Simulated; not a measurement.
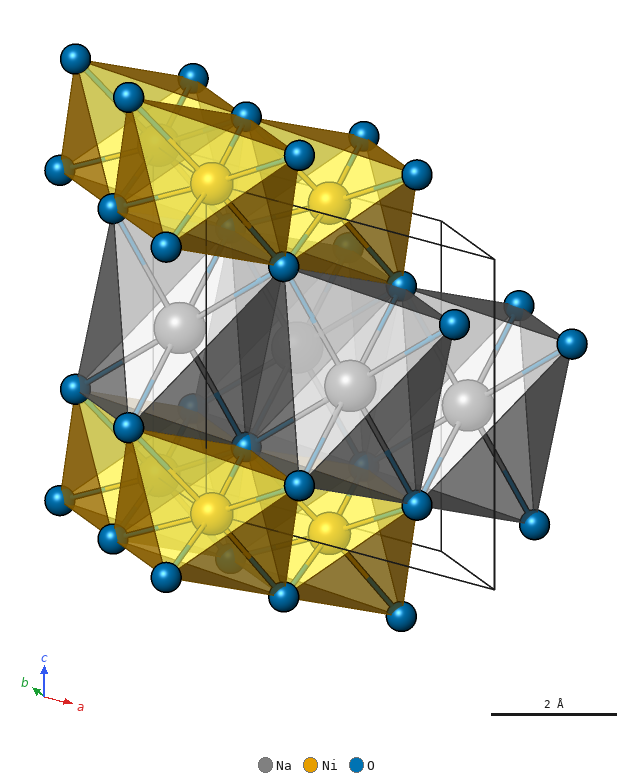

**Figure 1.** The input geometry (polyhedral view of the cell 2 times as large as that of the calculation, set on its symmetry axes, seen slightly off an axis; polyhedra are completed across the faces of the cell).

## Run report: NaNiO2, single-point calculation

The run: single-point calculation of NaNiO2 (Cm, 4 atoms in the cell). Method and program: DFT PBE, scalar-relativistic, plane waves, PAW, spin-polarised.

The structure derives from a Materials Project entry. Figures and captions count atoms from 1; the log counts them from 0 in places.

**Log**
```
Engine: dft, x86_64-unknown-linux-gnu
Pseudopotentials: kind: paw
Pseudopotential: Na, paw, valence charge 9, recommended cutoff 420 eV (normal), Na.paw
Pseudopotential: Ni, paw, valence charge 18, recommended cutoff 420 eV (normal), Ni.paw
Pseudopotential: O, paw, valence charge 6, recommended cutoff 420 eV (normal), O.paw
Functional definition: PBE
  parameter kappa = 0.804
  parameter beta = 0.06672455060314922
  exchange = pbe_x(kappa = kappa, mu = beta*pi^2/3)
  correlation = pbe_c(beta = beta)
Crystal: 4 atoms, lattice volume = 38.858 Å³
Basis set: ecut = 420 eV, 755 PW (Γ), exchange–correlation on 40×40×80 points (8 copies of the dense FFT grid, shifted against one another)
Bands: 24, of which v1, the nominal top of the filled ones, is band 20 counted from 1 (19 counted from 0)
Symmetry: 2 space group operations
Space group: Cm (ITA 8), of the structure as read, at distance tolerance 3.4e-5 Å
Magnetic group: BNS 8.32 (UNI 39), of the structure as read, at distance tolerance 3.4e-5 Å
k-points: 476 of 1728 (time reversal used)
Non-local potential: Na, projectors of the file, l = 0: 3, l = 1: 2, l = 2: 1
Non-local potential: Ni, projectors of the file, l = 0: 3, l = 1: 2, l = 2: 3, l = 3: 1
Non-local potential: O, projectors of the file, l = 0: 2, l = 1: 2, l = 2: 1
PAW form: soft (Blöchl's): semilocal exchange-correlation on the pseudo side does not see the compensation charge
PAW one-centre angular grid: Na, 110 points (default); XC on 64 Gauss nodes
PAW one-centre angular grid: Ni, 590 points (default); XC on 64 Gauss nodes
PAW one-centre angular grid: O, 110 points (default); XC on 64 Gauss nodes
Initial density: superposition of atomic densities (chi_scale 0.1, normalization cell, long waves kept (reshape's long-wave potential 0.11 eV rms))
Starting moments: Σ|m| = 0.96 μB on 4 of 4 sites
Initial wavefunctions: pseudopotential atomic-orbital guess
Functional: x = pbe(κ = 0.804, μ = 0.2195149727645171), c = pbe(β = 0.06672455060314922)
SCF iter   1: F=—  HF=-8458.854549 eV  |F-HF|=—  |Δ(HF+E_count)|=         —  Δρ=1.19e-1 (↑8.00e-2 ↓1.19e-1)  dr2=1.05e1  dr2_m=2.23e-1  M=0.589 μB ∫|m|=0.590 μB  β_m=0.30  ethr=3.10e-3  ⟨swp⟩=5.5  Hψ=87877  notcnv=0
Mixer restart at iter 1: flushing history
preconditioner: auto → Kerker (q_TF=auto, 2.730 Å⁻¹)  [metal: Δε(μ)=0.001 eV  Ē_g=15.890 eV  σ=0.050 eV  W_gap=0.01  n_scr=16 (ndim 8)  ℏωp=32.1 eV  f_vac=0.000  D(μ)=2.65/eV (n_scr^D=28)]
spin=Collinear: Kerker preconditioning applied to the charge; magnetization (m = ρ↑ − ρ↓) channel mixes plain (no charge-response kernel on spin).
SCF iter   2: F=—  HF=-8458.332092 eV  |F-HF|=—  |Δ(HF+E_count)|=   5.22e-1  Δρ=4.55e-2 (↑3.49e-2 ↓4.55e-2)  dr2=1.90e0  dr2_m=3.57e-2  M=0.823 μB ∫|m|=0.826 μB  β_m=0.36  ethr=3.10e-3  ⟨swp⟩=3.0  Hψ=54897  notcnv=0  defer=255
SCF iter   3: F=—  HF=-8459.186992 eV  |F-HF|=—  |Δ(HF+E_count)|=   8.55e-1  Δρ=2.71e-2 (↑2.34e-2 ↓2.71e-2)  dr2=5.70e-1  dr2_m=7.38e-2  M=0.988 μB ∫|m|=0.994 μB  β_m=0.59  ethr=3.10e-3  ⟨swp⟩=2.3  Hψ=35987  notcnv=0  defer=353
SCF iter   4: F=—  HF=-8460.322173 eV  |F-HF|=—  |Δ(HF+E_count)|=    1.14e0  Δρ=2.12e-2 (↑1.24e-2 ↓2.12e-2)  dr2=3.62e-1  dr2_m=9.24e-3  M=1.000 μB ∫|m|=1.023 μB  β_m=0.65  ethr=1.46e-3  ⟨swp⟩=2.4  Hψ=39424  notcnv=0  defer=414
SCF iter   5: F=—  HF=-8460.393756 eV  |F-HF|=—  |Δ(HF+E_count)|=   7.16e-2  Δρ=7.92e-3 (↑4.40e-3 ↓7.92e-3)  dr2=7.82e-2  dr2_m=1.91e-3  M=1.000 μB ∫|m|=1.026 μB  β_m=0.82  ethr=9.29e-4  ⟨swp⟩=2.3  Hψ=37417  notcnv=0  defer=487
SCF iter   6: F=—  HF=-8460.378048 eV  |F-HF|=—  |Δ(HF+E_count)|=   1.57e-2  Δρ=3.55e-3 (↑1.54e-3 ↓3.55e-3)  dr2=6.41e-3  dr2_m=5.85e-4  M=1.000 μB ∫|m|=1.028 μB  β_m=0.89  ethr=2.00e-4  ⟨swp⟩=2.6  Hψ=36889  notcnv=0  defer=507
SCF iter   7: F=—  HF=-8460.383635 eV  |F-HF|=—  |Δ(HF+E_count)|=   5.59e-3  Δρ=2.73e-3 (↑1.04e-3 ↓2.73e-3)  dr2=4.12e-3  dr2_m=3.69e-4  M=1.000 μB ∫|m|=1.028 μB  β_m=0.94  ethr=1.64e-5  ⟨swp⟩=2.1  Hψ=33722  notcnv=0  defer=507
SCF iter   8: F=—  HF=-8460.384263 eV  |F-HF|=—  |Δ(HF+E_count)|=   6.28e-4  Δρ=9.00e-4 (↑9.00e-4 ↓5.27e-4)  dr2=2.30e-4  dr2_m=1.59e-4  M=1.000 μB ∫|m|=1.028 μB  β_m=0.97  ethr=1.06e-5  ⟨swp⟩=2.0  Hψ=33724  notcnv=0  defer=507
SCF iter   9: F=—  HF=-8460.384238 eV  |F-HF|=—  |Δ(HF+E_count)|=   2.53e-5  Δρ=4.22e-4 (↑4.22e-4 ↓1.70e-4)  dr2=8.04e-5  dr2_m=1.97e-5  M=1.000 μB ∫|m|=1.028 μB  β_m=0.99  ethr=5.89e-7  ⟨swp⟩=2.3  Hψ=31177  notcnv=0  defer=507
SCF iter  10: F=—  HF=-8460.384247 eV  |F-HF|=—  |Δ(HF+E_count)|=   9.24e-6  Δρ=1.59e-4 (↑1.59e-4 ↓6.63e-5)  dr2=1.51e-5  dr2_m=2.62e-6  M=1.000 μB ∫|m|=1.028 μB  β_m=0.90  ethr=2.06e-7  ⟨swp⟩=2.5  Hψ=38149  notcnv=0  defer=507
SCF iter  11: F=—  HF=-8460.384248 eV  |F-HF|=—  |Δ(HF+E_count)|=   2.47e-7  Δρ=6.32e-5 (↑6.09e-5 ↓6.32e-5)  dr2=3.30e-6  dr2_m=3.14e-9  M=1.000 μB ∫|m|=1.028 μB  β_m=0.81  ethr=3.86e-8  ⟨swp⟩=2.0  Hψ=37630  notcnv=0  defer=507
SCF iter  12: F=—  HF=-8460.384248 eV  |F-HF|=—  |Δ(HF+E_count)|=   3.60e-7  Δρ=4.75e-5 (↑3.02e-5 ↓4.75e-5)  dr2=2.24e-6  dr2_m=3.58e-8  M=1.000 μB ∫|m|=1.028 μB  β_m=0.80  ethr=8.46e-9  ⟨swp⟩=2.0  Hψ=40527  notcnv=0  defer=507
SCF iter  13: F=—  HF=-8460.384248 eV  |F-HF|=—  |Δ(HF+E_count)|=   2.59e-7  Δρ=1.82e-5 (↑1.45e-5 ↓1.82e-5)  dr2=4.42e-7  dr2_m=5.01e-9  M=1.000 μB ∫|m|=1.028 μB  β_m=0.86  ethr=5.73e-9  ⟨swp⟩=2.1  Hψ=25966  notcnv=0  defer=507
SCF iter  14: F=—  HF=-8460.384248 eV  |F-HF|=—  |Δ(HF+E_count)|=   1.30e-7  Δρ=4.20e-6 (↑2.96e-6 ↓4.20e-6)  dr2=2.17e-8  dr2_m=3.10e-10  M=1.000 μB ∫|m|=1.028 μB  β_m=0.84  ethr=1.13e-9  ⟨swp⟩=2.0  Hψ=31572  notcnv=0  defer=507
SCF iter  15: F=-8460.384248 eV  HF=-8460.384248 eV  |F-HF|=2.04e-9  |Δ(HF+E_count)|=   4.45e-9  Δρ=1.77e-6 (↑9.65e-7 ↓1.77e-6)  dr2=2.43e-9  dr2_m=6.44e-11  M=1.000 μB ∫|m|=1.028 μB  ethr=5.56e-11  ⟨swp⟩=4.9  Hψ=76368  notcnv=0
SCF 1 converged in 15 iterations: F = -8460.384248 eV  dr2 = 2.43e-9
  greatest PAW one-centre occupation: 1.001 electrons in one spin orbital (limit 2), on the Ni atom at site 1 (counted from 0), in its partial waves of l = 1
```

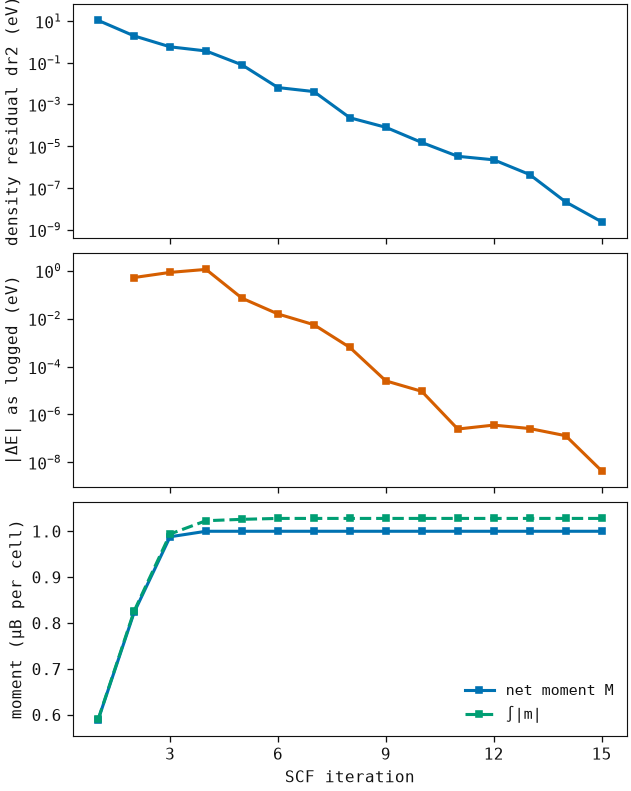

**Figure 2.** Convergence of the self-consistent field: density residual dr2, size of the energy change and magnetic moment against the SCF iteration. The residual falls at every step. The net moment goes from 0.6 to 1.0 μB per cell.

```
SCF converged after 15 iterations
Magnetization: 1.0000 μB (20.0000 up, 19.0000 down)
Absolute magnetization: 1.0271 μB (∫|ρ↑−ρ↓|, with the PAW one-centre terms)
Spin contamination: 0.0198 ħ² per cell (⟨S²⟩ above its minimum at these occupations)
Per-site moments (μB) at R_I (Å): [(0.007121988766627965, 0.9595947153759337), (0.7570615529720822, 0.7782023170604928), (0.08886197903273234, 0.7782023170604928), (0.08842545148037133, 0.7965753326806939)]
Free energy (F): -8460.384248 eV
Harris-Foulkes:  -8460.384248 eV  (|F-HF|=2.04e-9)
Internal energy: -8460.380797 eV  (E = F + TS)
E sigma→0 (E₀):  -8460.382522 eV
Entropy (-TS):   -0.003452 eV (-0.863 meV/atom)
Fermi energy:    10.297189 eV
--- Per-component energies (eV) ---
  E_band       = -571.744754
  E_kinetic    = 749.203737
  E_local      = -6226.318547  (includes V_loc(G=0)·N_el)
  E_nonlocal   = 845.772366
  E_hartree    = 2517.097512
  E_xc         = -271.447709
  E_vxc        = -347.935311  (∫ρ·V_xc dr)
  E_paw        = -2204.107950  (= ΣΔE_a)
  E_vpaw       = -626.670817  (= ΣTr[D̂ρ^β])
  E_aug_tail   = 0.005466  (compensation charges beyond the density's cutoff)
  E_ewald      = -3870.585672
  E_smearing   = -0.003452  (= −TS)
  E_closure    = -0.000000  (closes the sum)
  Σ components = -8460.384248   (vs F -8460.384248, Δ=0.00e0)
--- Forces (eV/Å), atoms counted from 1 ---
  atom   1  Na     0.00000000     0.01185422     0.00088228
  atom   2  Ni     0.00000000    -1.55408325     0.03454382
  atom   3  O      0.00000000     0.81847772    -0.12864674
  atom   4  O      0.00000000     0.72375124     0.09322240
  max |Σ_I F_I| component: 1.76e-6 eV/Å
--- Stress (GPa, compression-positive) ---
        7.542734       0.000000       0.000000
        0.000000       7.558995      -0.325017
        0.000000      -0.325017       5.340711
  P = ⅓ Tr σ = 6.8141 GPa (68.141 kbar)
--- Band table (eV; the first three rows and the last of 952) ---
  k-point 0 ↑: bands = ["-94.3067", "-54.7184", "-54.7090", "-54.5626", "-40.7389", "-12.7474", "-12.5643", "-12.5634", "-9.4086", "-7.6487", "3.6932", "4.6812", "4.7035", "7.5166", "7.5190", "7.9684", "8.3964", "8.4298", "8.8413", "10.8426", "10.8599", "13.8256", "17.8528", "19.8491"]
  k-point 1 ↑: bands = ["-94.3067", "-54.7184", "-54.7090", "-54.5626", "-40.7389", "-12.7500", "-12.5643", "-12.5634", "-9.3933", "-7.6650", "3.7284", "4.6818", "4.7046", "7.5113", "7.5178", "7.8839", "8.3974", "8.4270", "8.8592", "10.8457", "10.8613", "13.9158", "17.8127", "19.8170"]
  k-point 2 ↑: bands = ["-94.3067", "-54.7184", "-54.7090", "-54.5626", "-40.7389", "-12.7568", "-12.5643", "-12.5634", "-9.3503", "-7.7106", "3.8299", "4.6837", "4.7080", "7.4802", "7.5145", "7.6853", "8.3949", "8.4191", "8.8952", "10.8549", "10.8661", "14.1708", "17.6839", "19.7384"]
  k-point 475 ↓: bands = ["-93.2746", "-53.7142", "-53.6588", "-53.6432", "-40.7015", "-12.8741", "-12.6153", "-12.6035", "-7.7618", "-7.7207", "3.3629", "4.7756", "5.6955", "6.1805", "6.8546", "7.3253", "8.5301", "8.7835", "9.0493", "11.4227", "11.7054", "17.5868", "19.4956", "20.2430"]
--- Löwdin populations: 4 sites ---
  site symbol       q [e]    m [muB]
     0     Na      8.2662     0.0128
     1     Ni     16.8284     0.7284
     2      O      6.8759     0.1286
     3      O      6.8767     0.1277
  spilling = 0.003920 (of n_electrons = 39.000000)
--- Bader charges: 4 sites ---
  site symbol  charge [e]  shift [e]    m [muB]
     0     Na      0.8432     0.0007     0.0118
     1     Ni      1.2795     0.0099     0.7782
     2      O     -1.0612     0.0046     0.1056
     3      O     -1.0615     0.0046     0.1044
  estimated error of the sums over rays = 3.4e-4 e
```

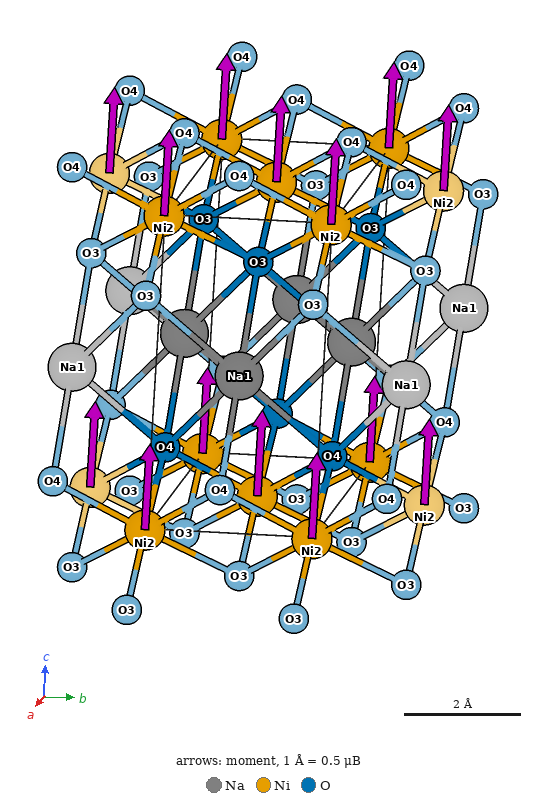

**Figure 3.** Magnetic moments of the sites as pink arrows (ball-and-stick view of the cell 2 times as large as that of the calculation, set on its symmetry axes, seen slightly off an axis; neighbours outside the cell are drawn fainter; atoms are numbered from 1 in the order of the input); small moments hardly show. The run is collinear, so the axis drawn is arbitrary. Site moments: Ni2 (0.76 μB); O3, O4 (0.09 μB). They are counted near the atoms and needn't add up to the moment of the cell.

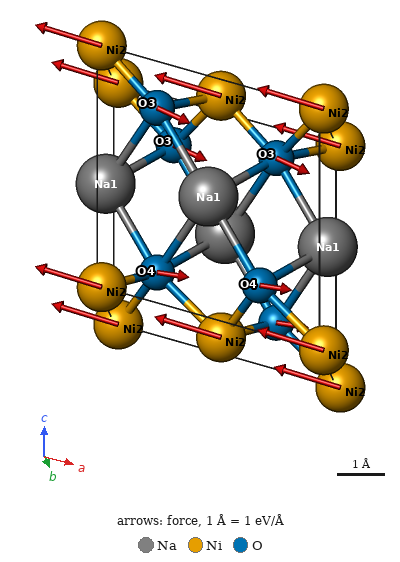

**Figure 4.** Forces on the atoms as red arrows (ball-and-stick view of the cell 2 times as large as that of the calculation, set on its symmetry axes, seen at an oblique angle; atoms are numbered from 1 in the order of the input); the smallest are left out. The largest act on Ni2 (1.55 eV/Å); O3 (0.83 eV/Å); O4 (0.73 eV/Å). The geometry is not a stationary point of this energy.

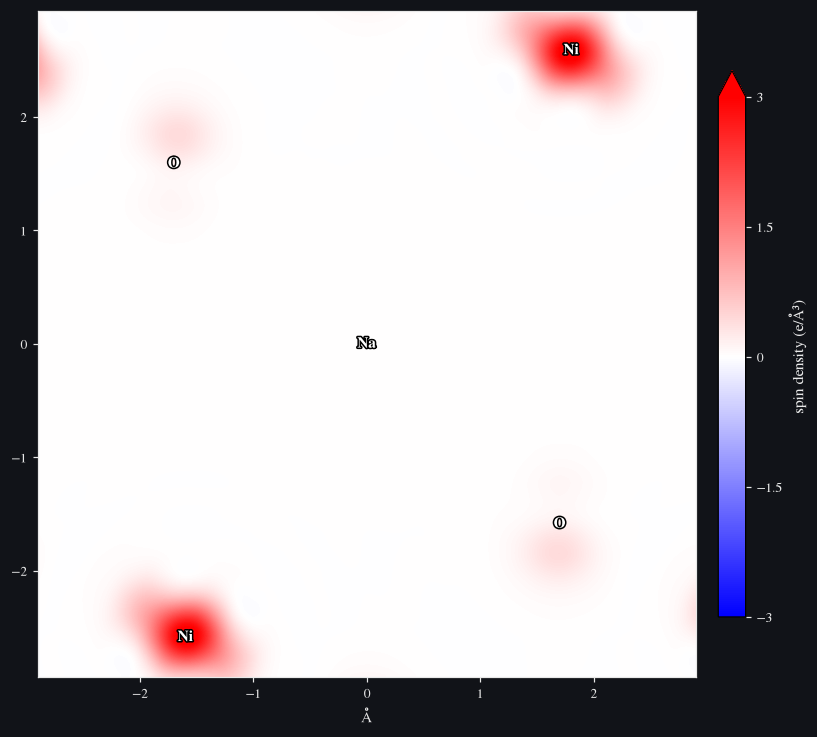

**Figure 5.** Spin density (up minus down) on the (010) plane of the conventional cell. The plane passes through Na, Ni and O nuclei. The cell of the calculation (4 atoms) carries 1.0 μB net. The plotted fields are those of the smooth pseudo-waves, so they aren't physical inside the PAW spheres.

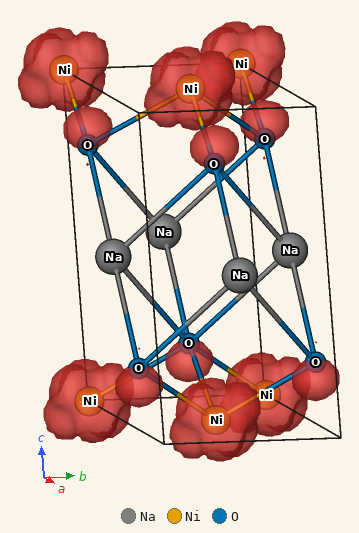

**Figure 6.** Isosurface of the magnetisation density (up minus down) at +0.1 e/Å³ (red), seen slightly off an axis. Sticks mark near contacts. The outline is the cell set on symmetry axes. The cell of the calculation (4 atoms) carries 1.0 μB net.

This output came from the following input.

**The input**
```yaml
crystal:
  lattice:
    - [-1.4725919176, 2.55060402, 0.0]
    - [-2.9451838352, 0.0, 0.0]
    - [-1.4725919176, 0.85020134, 5.1728483878]
  atoms:
    - { symbol: Na, position: [0.5, 0.5, 0.5], spin: 0.01 }
    - { symbol: Ni, position: [0.0392063994, -0.0196031997, 0.0], spin: 0.77 }
    - { symbol: O, position: [0.73103433, 0.73103433, 0.80689701], spin: 0.09 }
    - { symbol: O, position: [0.26896567, 0.26896567, 0.19310299], spin: 0.09 }
magnetization:
  spin_polarized: true
basis:
  ecutwfc: 420
  fft_grid_basis: typed
kpoints:
  mp_grid: { grid: [12, 12, 12] }
hamiltonian:
  xc: pbe
scf:
  occupations: { method: gaussian, width: 0.05 }
output:
  forces: true
  stress: true
  eigenvalues: true
  bader: true
  write_density: true
  volumetric_format: npy
  populations: true
```

Run as:
```bash
dft run input.yaml --threads 2 --pin off --max-ram 4096MiB --backend cpu --events-out ev --progress --plain --runs-dir out
```

**Summary**

- outcome: converged
- space group (tolerance 0.01 Å): Cm (8)
- electrons treated: 39
- free energy: −8460.3842 eV
- Fermi energy: 10.297 eV
- gap on the k-point mesh: none (metallic)
- net moment of the cell: 1.00 μB
- integrated absolute moment: 1.03 μB
- pressure: 6.81 GPa
- largest force (length of the vector): 1.554 eV/Å
- hardware: 2 threads of AMD EPYC (Zen 3), 24 GiB of memory available, shared host
- wall time: 71 s (CPU time 2.3 min)
- peak memory: 1 GiB

The cell is under a pressure of 6.8 GPa at this level, so it is not at its volume of zero pressure.
